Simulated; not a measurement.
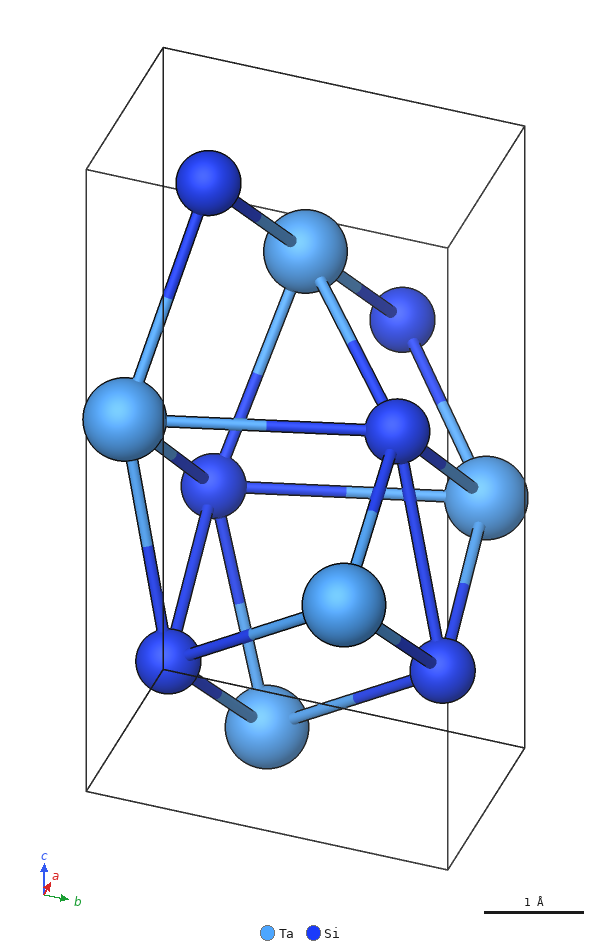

The crystal in a ball-and-stick representation, seen from a general direction. The conventional unit cell is drawn as a box. Cell: a = 4.761 Å, b = 4.761 Å, c = 6.556 Å, α = 90.00°, β = 90.00°, γ = 120.00°.

The structure is one of TaSi2. It takes space group P6_222 (No. 180) on a primitive hexagonal lattice. One cell contains 3 Ta, 6 Si, 9 atoms in all. By contacts within bonding range, the coordination numbers are Ta 10 and Si 8. Some metal-metal contacts may not be counted.

The structure was taken from a structure based on an entry of the Crystallography Open Database. Earlier steps of the study may have refined or changed the cell and positions. It was run through an electronic-structure code as a DFT input.

A run of the PBEsol single point behind this (9 atoms in its input) took 49 s on one thread of Intel Xeon at 2.5 GHz (Skylake/Cascade Lake), with a peak memory of 0.48 GiB. The host was shared, so the time is rough. The program was a development build.
